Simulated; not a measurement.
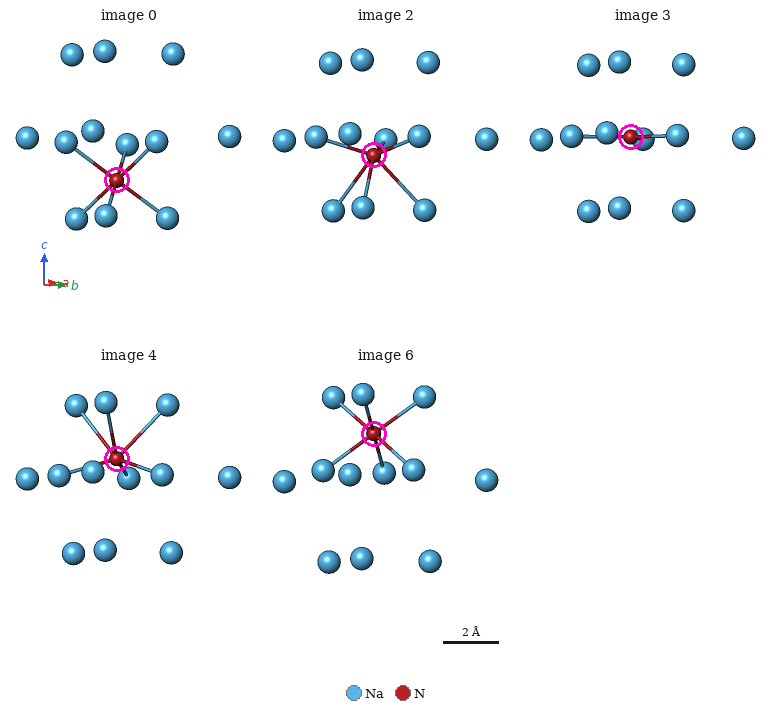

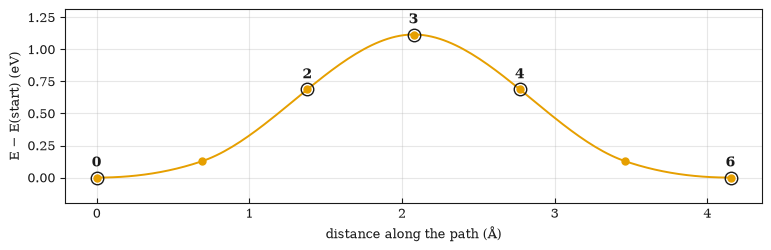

A search for the minimum-energy path of a defect cell of composition Na₁₆N (17 atoms in the cell) by the nudged elastic band. Images are numbered from 0 (start) to 6 (end). Style: ball-and-stick. Shown: the atoms within 5.2 Å of the middle of the path, from a free direction. The moving atom is ringed, with any periodic copies. Bonds to atoms that aren't drawn are left out.

These are results of DFT PBE, scalar-relativistic, plane waves, PAW, not measurements. Set-up: plane-wave cutoff 420 eV; k-point mesh 4 × 4 × 2; Gaussian smearing 0.1 eV; 5 movable images; climbing image.

What happens along the path, and what is the barrier?

The two ends have the same energy, and the highest point, image 3, lies 1.12 eV above the start. The N atom travels furthest, 3.16 Å from end to end, along +c, on a straight line. At the highest image its nearest neighbour (Na) is 2.27 Å away, against 2.37 Å at the start, and the surrounding atoms stand up to 0.33 Å off the mean of their end positions. The band is converged.

Limits of the set-up: the cell has an odd number of electrons but was run without spin polarisation; the periodic images lie only 7.5 Å apart, so the values are limited by the cell's size.

Cost: 15 min on 4 threads of Arm Neoverse V1, with other jobs on the host, peak memory 4.7 GiB.
